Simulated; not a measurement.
```
Mo S
1.0
     3.16900    0.00000    0.00000
    -1.58450    2.74443    0.00000
     0.00000    0.00000   12.32400
Mo S
2 4
Cartesian
  1.5845 0.9148 9.2430
  0.0000 1.8296 3.0810
  1.5845 0.9148 4.6461
  0.0000 1.8296 10.8081
  1.5845 0.9148 1.5159
  0.0000 1.8296 7.6779
```

Space group P6₃/mmc; not relaxed (largest force 0.3 eV/Å); computed pressure about −3 GPa in this cell.

Level of theory: Kohn-Sham DFT of a periodic cell, PBEsol, built-in PAW.

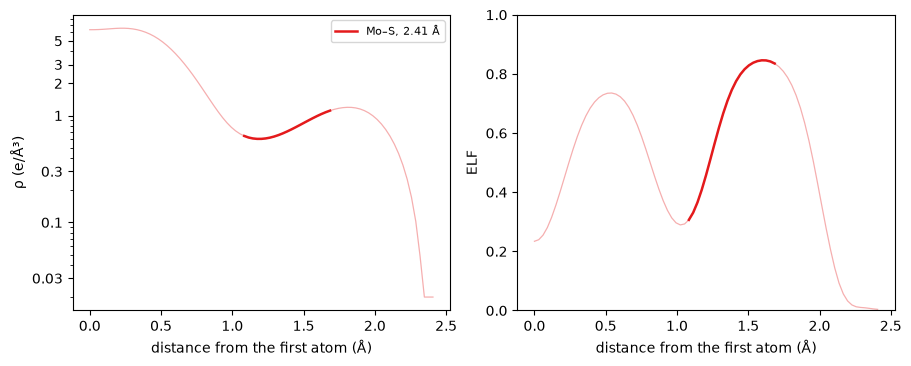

MoS2. Valence electron density and electron localisation function along straight lines between neighbouring atoms. Thin, pale parts lie inside the atomic spheres.

In a PAW calculation such maps are meaningful between the atoms, not at the nuclei.

### What can be read from the curves?

Mo–S (2.41 Å): the density is about 0.6 e/Å³ at the midpoint; the ELF peaks at about 0.85 in the valence shell of S, 0.8 Å from its nucleus, and is about 0.45 at the midpoint.

The PBEsol band structure behind this (6 atoms in its input) needed 10 s on 2 threads of Arm Neoverse V2, with a peak memory of 0.55 GiB. The host was shared with other jobs. The program was a development build.
